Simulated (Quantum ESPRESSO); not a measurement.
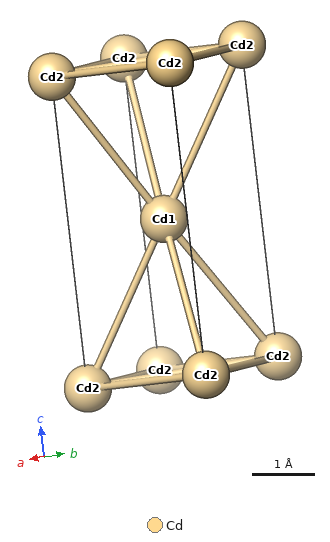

Figure 1. The starting structure (ball-and-stick view of the cell of the calculation, seen at an oblique angle; atoms are numbered from 1 in the order of the input). An atom can appear more than once, as a periodic image. Near neighbours in the periodic cell (some may lie outside the picture): Cd has 12 Cd at 3.09 to 3.18 Å.

Geometry relaxation of Cd

System: Cd (P-1, 2 atoms in the cell).
Method: Kohn-Sham DFT of a periodic cell, PBEsol, GBRV 1.5 PBEsol, no spin polarisation (Quantum ESPRESSO 7.5).

The structure derives from a Materials Project entry.

**The input**
```python
import numpy as np
from ase.calculators.espresso import Espresso, EspressoProfile
from ase.io import read

atoms = read('POSCAR')

input_data = {
    'control': {'calculation': 'scf', 'prefix': 'pwscf', 'outdir': './tmp', 'tprnfor': True, 'tstress': True, 'disk_io': 'low'},
    'system': {'ecutwfc': 45.0, 'ecutrho': 360.0, 'nbnd': 19, 'occupations': 'smearing', 'smearing': 'mv', 'degauss': 0.00734986},
    'electrons': {'conv_thr': 4e-10, 'electron_maxstep': 120, 'mixing_beta': 0.5, 'startingwfc': 'random'},
}
pseudopotentials = {'Cd': 'cd_pbesol_v1.uspp.F.UPF'}
profile = EspressoProfile(command='pw.x', pseudo_dir='pseudo')
dft = Espresso(profile=profile, input_data=input_data, pseudopotentials=pseudopotentials, kpts=(6, 6, 3), koffset=(1, 1, 1))
atoms.calc = dft

from ase.optimize import BFGS
done = BFGS(atoms, trajectory='opt.traj').run(fmax=0.02, steps=30)
print('converged', done)
print(f'energy {atoms.get_potential_energy():.8f} eV')
print('forces (eV/A)')
print(np.round(atoms.get_forces(), 6))
print('stress (eV/A^3, Voigt)')
print(np.round(atoms.get_stress(), 8))
print(f'Fermi level {dft.get_fermi_level():.4f} eV')
```

**File POSCAR**
```
Cd
1.0
    0.0000000000     -2.2181497500     -2.2181497500
   -2.2181497500      0.0000000000     -2.2181497500
    2.2181497500      2.2181497500     -4.4362995000
Cd
2
Direct
    0.5075630600      0.4994465700      0.4966998400
    0.9924369400      0.0005534300      0.0033001600
```

Machine: 1 thread of Intel Xeon (Granite Rapids), 16 GiB of memory available, shared host.

Launch command:
```bash
OMP_NUM_THREADS=1 python run.py
```

**What the program printed**
```
Step          Energy          fmax
BFGS:    0    -3115.259909        0.107775
BFGS:    1    -3115.260223        0.097232
BFGS:    2    -3115.261747        0.015442
converged True
energy -3115.26174681 eV
forces (eV/A)
[[ 0.002167  0.015005  0.002932]
 [-0.002167 -0.015005 -0.002932]]
stress (eV/A^3, Voigt)
[ 0.01289461  0.01293592  0.01292215 -0.01306263 -0.01304427  0.0130461 ]
Fermi level 11.1906 eV
```

**Trajectory as extended XYZ (Å, eV, eV/Å), 3 frames, from step=0 to step=2**
```
2
Lattice="0.0000 -2.2181 -2.2181 -2.2181 0.0000 -2.2181 2.2181 2.2181 -4.4363" Properties=species:S:1:pos:R:3:forces:R:3 step=0 energy=-3115.25991
Cd   -0.0061   -0.0241   -4.4372    0.0585   0.0735  -0.0529
Cd    0.0061   -2.1941   -2.2172   -0.0585  -0.0735   0.0529
2
Lattice="0.0000 -2.2181 -2.2181 -2.2181 0.0000 -2.2181 2.2181 2.2181 -4.4363" Properties=species:S:1:pos:R:3:forces:R:3 step=1 energy=-3115.26022
Cd   -0.0053   -0.0230   -4.4380    0.0525   0.0672  -0.0467
Cd    0.0053   -2.1951   -2.2165   -0.0525  -0.0672   0.0467
2
Lattice="0.0000 -2.2181 -2.2181 -2.2181 0.0000 -2.2181 2.2181 2.2181 -4.4363" Properties=species:S:1:pos:R:3:forces:R:3 step=2 energy=-3115.26175
Cd    0.0024   -0.0132   -4.4448    0.0022   0.0150   0.0029
Cd   -0.0024   -2.2049   -2.2097   -0.0022  -0.0150  -0.0029
```

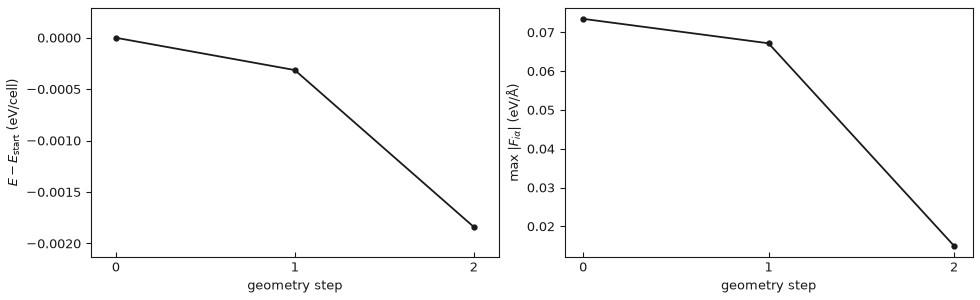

Figure 2. Progress of the relaxation, step by step (steps are counted from 0).

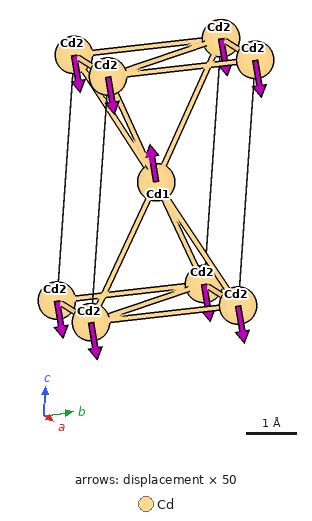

Figure 3. The starting structure with the displacements as pink arrows, magnified 50 times (ball-and-stick view of the cell of the calculation, seen slightly off an axis). The energy falls by 1.8 meV per cell of the calculation in 2 geometry steps. Largest force component: 0.073 eV/Å at the start, 0.015 eV/Å at the end. The largest moves, 0.016 Å, are those of Cd1 and Cd2. The lattice vectors keep their values. Among the contacts that change: Cd1–Cd2 3.094 → 3.122 Å. The space group stays P-1 (No. 2). (Atoms are counted from 1 in the order of the input.)

**Summary**

- outcome: converged
- space group (tolerance 0.01 Å): P-1 (2)
- electrons treated: 24
- free energy: −3115.2620 eV
- Fermi energy: 11.191 eV
- gap on the k-point mesh: none (metallic)
- pressure: −2.07 GPa
- final volume: 43.65 Å³
- largest force (length of the vector) at the end: 0.015 eV/Å
- final cell: a = 3.137 Å, b = 3.137 Å, c = 5.433 Å, α = 73.22°, β = 73.22°, γ = 60.00°
- wall time: 3.2 min
- peak memory: 0.22 GiB

**Notes**

Settings noted for this run: smearing set to cold (from methfessel-paxton); width set to 0.1 (from 0.2); startingwfc set to random; kshift set to [1, 1, 1]. Further notes kept with the run: negative rho. Points of doubt noted for this run: coarse mesh.
